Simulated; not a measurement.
## Electronic structure of SnO (slab) in real space

The calculation's input:

```
crystal:
  lattice:
    - [3.8201630995, 0.0, 0.0]
    - [0.0, 3.8201630995, 0.0]
    - [0.0, 0.0, 22.2260821294]
  atoms:
    - { symbol: Sn, position: [0.75, 0.25, 0.2024648327] }
    - { symbol: O, position: [0.25, 0.25, 0.2556240231] }
    - { symbol: O, position: [0.75, 0.75, 0.2556240231] }
    - { symbol: Sn, position: [0.25, 0.75, 0.3087832136] }
    - { symbol: Sn, position: [0.25, 1.25, 0.482003126] }
    - { symbol: O, position: [-0.25, 1.25, 0.5351623164] }
    - { symbol: O, position: [0.25, 1.75, 0.5351623164] }
    - { symbol: Sn, position: [-0.25, 1.75, 0.5883215068] }
basis:
  ecutwfc: 420
kpoints:
  mp_grid: { grid: [7, 7, 1] }
hamiltonian:
  xc: pbe
  pseudopotentials: { kind: paw, paw: { folder: soft_1 } }
  dispersion: d3bj
scf:
  occupations: { method: gaussian, width: 0.05 }
output:
  forces: true
  eigenvalues: true
  write_density: true
  write_potential: true
  elf: true
  volumetric_format: npy
efield:
  axis: 3
  dipole_correction: true
  ramp_width: 0.04
```

Run with:

```sh
dft run input.yaml --threads 2 --pin off --max-ram 6144MiB --backend cpu --events-out ev --progress --plain --runs-dir out
```

A point of a scan over the structure, not its minimum; PAW files of the earlier set (soft_1).

These are results of an electronic-structure code, DFT PBE+D3(BJ), scalar-relativistic, plane waves, PAW, not measurements.

Core electrons are frozen (PAW), and the valence fields are smoothed inside the atomic spheres.

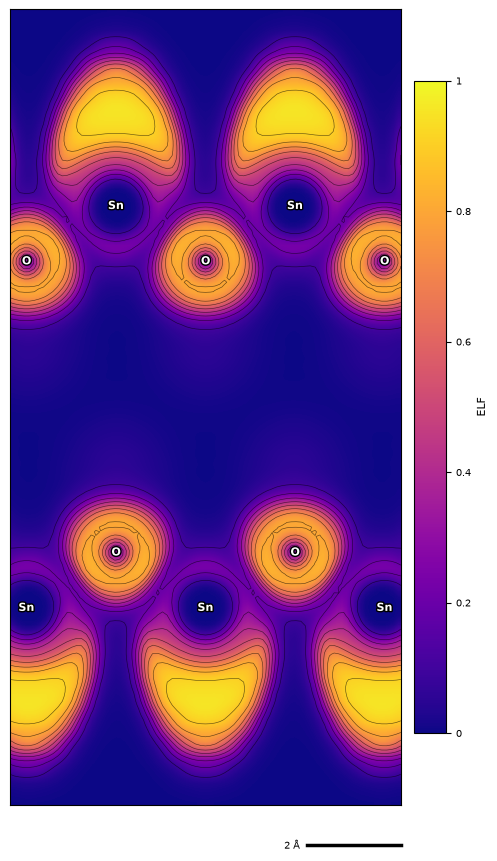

Figure 1. Electron localisation function on the (100) plane of the calculation cell, a cut from vacuum to vacuum.

**What do the fields say about this system?**

Atoms in the plane: Sn and O.
Sn–O (2.25 Å): the ELF peaks at about 0.85 in the valence shell of O, 0.6 Å from its nucleus, and is about 0.20 at the midpoint: no shared electron pair shows on this line.

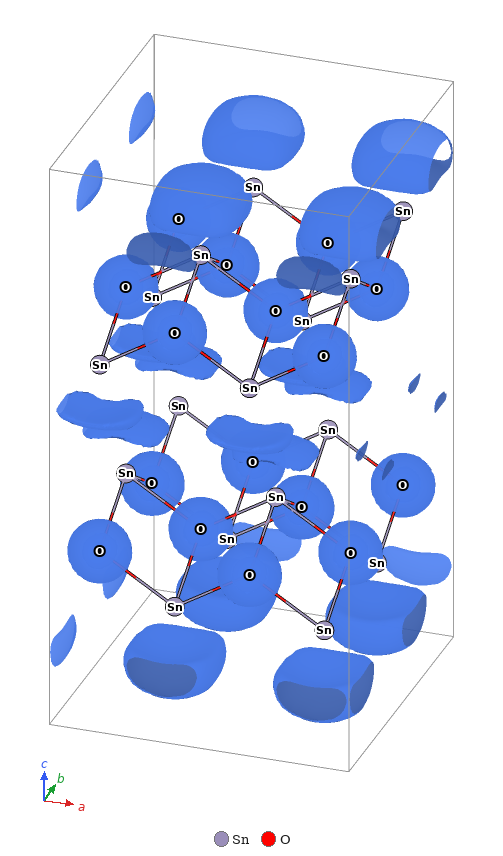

Figure 2. Isosurface of the electron localisation function at 0.75 (blue), seen at an oblique angle. Only the valence region is drawn (cores and ρ < 0.01 e/Å³ removed). Sticks mark near contacts.

**Identify the bonds, lone pairs and shells in this picture.**

At this value the surface marks out four lobes on Sn, pointing away from the bonds (lone pairs) and four regions wrapped around O (the valence shell of each), counted in one cell of 8 atoms. Counts are for one cell; the picture repeats the cell along the surface.

**Does the calculation give a band gap?**

It is gapped, with a Kohn–Sham gap of 2.2 eV on the k-point mesh, an upper bound to the gap of this method.

Time and hardware: the PBE+D3(BJ) single point behind this (8 atoms in its input) took 32 s (wall time) on 2 threads of Arm Neoverse N1, with a peak memory of 0.57 GiB. The host was shared, and the program was a development build.
